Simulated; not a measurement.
## Mo: 6 runs along one coordinate

System: Mo (1 atom in the cell).
Method: DFT LDA, scalar-relativistic, plane waves, PAW, PAW set soft_1, no spin polarisation.

The 6 runs differ only in the geometry, by a strain of the cell at fixed fractional positions. Against run 4, the strain is εxx = −0.62 η, εyy = −0.46 η and εzz = η. The structure derives from an entry of the Crystallography Open Database.

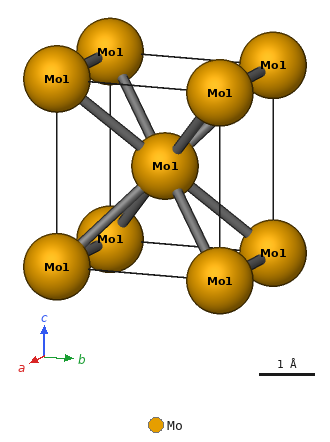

Figure 1. The structure of run 4 (ball-and-stick view of the cell 2 times as large as that of the calculation, set on its symmetry axes, seen slightly off an axis; atoms are numbered from 1 in the order of the input).

### Input of run 4
```yaml
crystal:
  lattice:
    - [-1.2937845173, 1.760489688, 1.6127775015]
    - [1.2937845173, -1.760489688, 1.6127775015]
    - [1.2937845173, 1.760489688, -1.6127775015]
  atoms:
    - { symbol: Mo, position: [0.0, 0.0, 0.0] }
basis:
  ecutwfc: 420
kpoints:
  mp_grid: { grid: [20, 20, 20] }
hamiltonian:
  xc: lda
  pseudopotentials: { kind: paw, paw: { folder: soft_1 } }
scf:
  occupations: { method: gaussian, width: 0.15 }
output:
  forces: true
  stress: true
  eigenvalues: true
```

Command:
```bash
dft run input.yaml --threads 1 --pin off --max-ram 2048MiB --backend cpu --events-out ev --progress --plain --runs-dir out
```

Run 3 differs from it as follows:
```diff
-    - [-1.2937845173, 1.760489688, 1.6127775015]
-    - [1.2937845173, -1.760489688, 1.6127775015]
-    - [1.2937845173, 1.760489688, -1.6127775015]
+    - [-1.3508781166, 1.8175832873, 1.4985903031]
+    - [1.3508781166, -1.8175832873, 1.4985903031]
+    - [1.3508781166, 1.8175832873, -1.4985903031]
```

### Results, with one run withheld

| run | strain parameter η (%) | free energy per atom, from the lowest run given (meV) | pressure (GPa) |
| --- | --- | --- | --- |
| 1 | −14.1507 | 24.77 | 12.62 |
| 2 | −10.6106 | 0.00 | 11.46 |
| 3 | −7.0802 | ? | ? |
| 4 | 0.0000 | 72.72 | 15.58 |
| 5 | 3.5304 | 144.57 | 19.18 |
| 6 | 7.0705 | 226.41 | 23.62 |

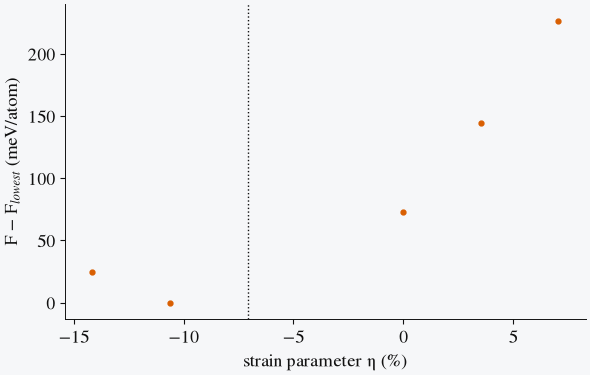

Figure 2. Free energy per atom of the runs given; the dotted line marks run 3.

What should run 3 give?

A cubic polynomial in the coordinate, fitted to the 5 runs given, misses them by at most 2.31 meV per atom. With x = η + 2.8321, it reads F = 34.421 + 11.829 x + 0.86523 x² − 0.0094989 x³ (meV per atom). At run 3 it gives 0.51 meV per atom, and the run itself gives −6.82. The fit has its minimum at η = −9.0344 %.

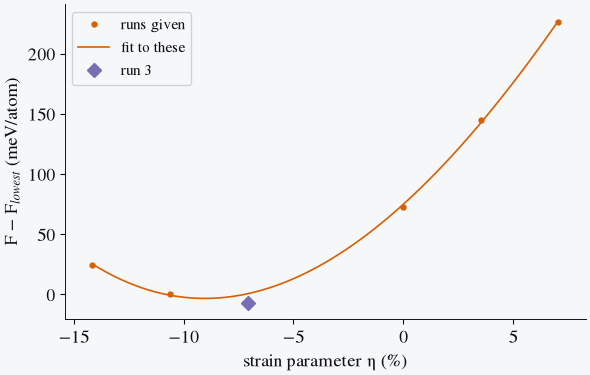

Figure 3. The fit and the withheld run.

### Output, shortened to warnings, some set-up lines, iterations and results (run 3)
```
Warning: [file] the record states the generating functional pbe (its physics header spells it `PBE`), which answers neither for hamiltonian.xc's functional nor for the lda family's — results may be inconsistent (PPs are generated against a specific XC)
Basis set: ecut = 420 eV, 291 PW (Γ)
Symmetry: 8 space group operations
k-points: 1166 of 8000
Initial density: superposition of atomic densities (chi_scale 0.1, normalization cell)
[...]
SCF iter   1: F=—  HF=-4843.078763 eV  |F-HF|=—  |Δ(HF+E_count)|=         —  Δρ=1.04e-1  dr2=1.47e0  ethr=3.10e-3  ⟨swp⟩=4.9  Hψ=69566  notcnv=0
SCF iter   2: F=—  HF=-4842.502907 eV  |F-HF|=—  |Δ(HF+E_count)|=   5.76e-1  Δρ=3.13e-2  dr2=5.02e-2  ethr=3.10e-3  ⟨swp⟩=2.5  Hψ=33712  notcnv=0  defer=95
SCF iter   3: F=—  HF=-4842.489282 eV  |F-HF|=—  |Δ(HF+E_count)|=   1.36e-2  Δρ=1.21e-2  dr2=7.17e-3  ethr=3.59e-4  ⟨swp⟩=1.0  Hψ=12979  notcnv=0  defer=95
SCF iter   4: F=—  HF=-4842.487333 eV  |F-HF|=—  |Δ(HF+E_count)|=   1.95e-3  Δρ=3.57e-4  dr2=8.25e-6  ethr=5.12e-5  ⟨swp⟩=1.5  Hψ=15142  notcnv=0  defer=95
SCF iter   5: F=—  HF=-4842.487348 eV  |F-HF|=—  |Δ(HF+E_count)|=   1.46e-5  Δρ=1.52e-4  dr2=6.41e-7  ethr=5.89e-8  ⟨swp⟩=2.3  Hψ=20631  notcnv=0  defer=95
SCF iter   6: F=—  HF=-4842.487348 eV  |F-HF|=—  |Δ(HF+E_count)|=   3.46e-7  Δρ=4.44e-5  dr2=1.19e-7  ethr=7.14e-10  ⟨swp⟩=5.4  Hψ=62470  notcnv=0
SCF iter   7: F=-4842.487348 eV  HF=-4842.487348 eV  |F-HF|=3.49e-9  |Δ(HF+E_count)|=   4.82e-8  Δρ=9.69e-6  dr2=5.27e-9  ethr=7.14e-10  ⟨swp⟩=4.0  Hψ=37471  notcnv=0
SCF 1 converged in 7 iterations: F = -4842.487348 eV  dr2 = 5.27e-9
SCF converged after 7 iterations
Free energy (F): -4842.487348 eV
Harris-Foulkes:  -4842.487348 eV  (|F-HF|=3.49e-9)
Internal energy: -4842.476631 eV  (E = F + TS)
E sigma→0 (E₀):  -4842.481990 eV
Entropy (-TS):   -0.010717 eV (-10.717 meV/atom)
Fermi energy:    22.053793 eV
--- Per-component energies (eV) ---
  E_band       = -36.892032
  E_kinetic    = 426.475973
  E_local      = -737.583747  (includes V_loc(G=0)·N_el)
  E_nonlocal   = 154.122437
  E_hartree    = 252.522114
  E_xc         = -176.412497
  E_vxc        = -220.926188  (∫ρ·V_xc dr)
  E_paw        = -3100.397424  (= ΣΔE_a)
  E_vpaw       = -164.023024  (= ΣTr[D̂ρ^β])
  E_aug_tail   = 0.000048  (compensation charges beyond the density's cutoff)
  E_ewald      = -1661.676350
  E_core_change = 0.472816  (= ΣΔE_core)
  E_smearing   = -0.010717  (= −TS)
  E_closure    = -0.000000  (closes the sum)
  Σ components = -4842.487348   (vs F -4842.487348, Δ=0.00e0)
--- Forces (eV/Å), atoms counted from 1 ---
  atom   1  Mo     0.00000000     0.00000000     0.00000000
  max |Σ_I F_I| component: 6.16e-33 eV/Å
--- Stress (GPa, compression-positive) ---
       24.004498       0.000000       0.000000
        0.000000      -0.066787      -0.000000
        0.000000      -0.000000      10.705235
  P = ⅓ Tr σ = 11.5476 GPa (115.476 kbar)
```

Warnings of the run: the PAW datasets were made with another functional.

Time and hardware: 6 timed runs behind this (LDA single point) took 19 to 23 s of wall time each (median 21 s), on one thread of Arm Neoverse N1. The hosts were shared, and the program was a development build.
